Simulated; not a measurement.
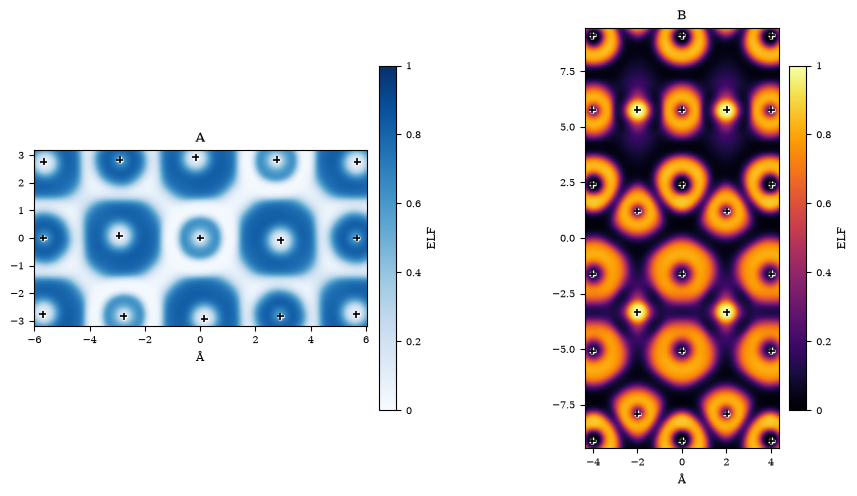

The ELF of 2 systems, each on a plane through atoms (crosses mark nuclei in the plane).

Method: DFT, PAW plane waves, PBE+U.

System 1: NaYbSe2, the (111) plane of the cell of the magnetic structure. Space group R-3m; built by placing these elements on a known structure type; not relaxed (largest force 0.5 eV/Å); computed pressure about 7 GPa in this cell; Hubbard U of 6.31 eV on Yb f only; spin-polarised.

```xyz
8
Lattice="0.0000 6.8642 0.0000 -3.9631 0.0000 0.0000 0.0000 -2.2881 6.6966" Properties=species:S:1:pos:R:3 pbc="T T T"
Yb    0.0000    0.0000    0.0000
Yb   -1.9815    3.4321    0.0000
Se    0.0000    0.0000    5.1663
Se   -1.9815    3.4321    5.1663
Se   -1.9815    1.1440    1.5303
Se    0.0000    4.5762    1.5303
Na   -1.9815   -1.1440    3.3483
Na    0.0000    2.2881    3.3483
```

System 2: La2Co2Se2O3, the (010) plane of the cell of the magnetic structure. Space group I4/mmm; not relaxed (largest force 0.4 eV/Å); computed pressure about 7 GPa in this cell; Hubbard U of 4.45 eV on Co d only; spin-polarised.

```
La Co O Se
1.0
     0.00000   -4.02718    0.00000
     4.02718    0.00000    0.00000
     0.00000    0.00000   18.23136
La Co O Se
4 4 6 4
Cartesian
  2.0136 -2.0136 3.3444
  0.0000 0.0000 12.4600
  0.0000 0.0000 5.7713
  2.0136 -2.0136 14.8870
  0.0000 -2.0136 9.1157
  2.0136 0.0000 0.0000
  0.0000 -2.0136 0.0000
  2.0136 0.0000 9.1157
  0.0000 -2.0136 13.6735
  2.0136 0.0000 4.5578
  0.0000 -2.0136 4.5578
  2.0136 0.0000 13.6735
  2.0136 -2.0136 0.0000
  0.0000 0.0000 9.1157
  0.0000 0.0000 1.7349
  2.0136 -2.0136 10.8506
  2.0136 -2.0136 7.3808
  0.0000 0.0000 16.4965
```

### Match each panel to its system.

Panel A is system 1, NaYbSe2: the plane holds Yb, Se and Na. Yb–Se (2.75 Å): the ELF is about 0.35 at the midpoint. Panel B is system 2, La2Co2Se2O3: the plane holds La, Co, O and Se. Co–O (2.01 Å): the ELF peaks at about 0.80 in the valence shell of O, 0.6 Å from its nucleus, and is about 0.15 at the midpoint: no localised pair shows between them.

Of two timed runs behind this (inputs of 8 to 9 atoms), the shorter took 3.7 min of wall time and the longer 10 min, on 1 to 2 threads of Arm Neoverse V2 or Intel Xeon Platinum 8375C (Ice Lake). Launch command of the longer: `dft run input.yaml --threads 2 --pin off --max-ram 5120MiB --backend cpu --events-out ev --progress --plain --runs-dir out`. The hosts were shared with other jobs. The program was a development build.
